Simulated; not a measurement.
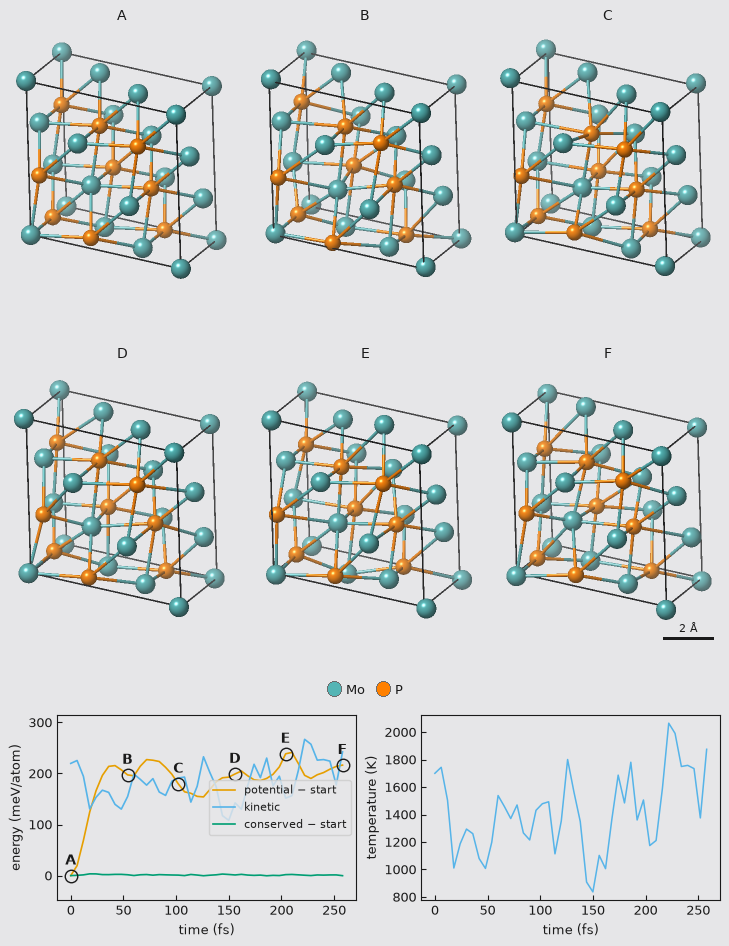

A Born-Oppenheimer molecular dynamics run of an 18-atom cell of MoP (set up in P-6m2), 258 fs long. Frames (A at 0 fs, B at 54 fs, C at 102 fs, D at 156 fs, E at 204 fs, F at 258 fs) and the history of the run. A ball-and-stick model of the simulation cell, seen slightly off an axis. Bonds to atoms that aren't drawn are left out.

These are results of DFT PBE, scalar-relativistic, plane waves, PAW, not measurements. Settings: plane-wave cutoff 420 eV; k-point mesh 2 × 2 × 2; Fermi-Dirac smearing 0.155 eV; volume 1.06 times that of the reference cell; Langevin thermostat and barostat (NPT); set temperature 1800 K; time step 6 fs; friction 0.02 per fs; target pressure 0 GPa.

Q: What do the frames and curves show?

A: The mean temperature in the second half is 1476 K (standard deviation 334 K). The potential energy still changes at the end, so equilibrium isn't shown. The potential energy in the second half lies on average 202 meV per atom above the first frame. The mean pressure there is −2.2 GPa. The volume ends −0.6 % from the start. Root-mean-square distances from the starting positions over the second half, with the common drift of all atoms taken out: Mo 0.19 Å, P 0.18 Å. That is small against the typical shortest distance between atoms in the first frame, about 2.5 Å: the atoms vibrate about their sites and the arrangement holds. The time step of 6 fs is long for the fastest vibrations here (lightest element phosphorus). The run was cut off by its time limit after 43 steps.

Time and hardware: the PBE dynamics run behind this (18 atoms in its input) was stopped at its time limit after 4.9 min of wall time on 4 threads of Arm Neoverse N1. Command: `dft run input.yaml --threads 4 --pin off --max-ram 5120MiB --backend cpu --events-out ev --progress --plain --runs-dir out`. The host was shared, and the program was a development build.
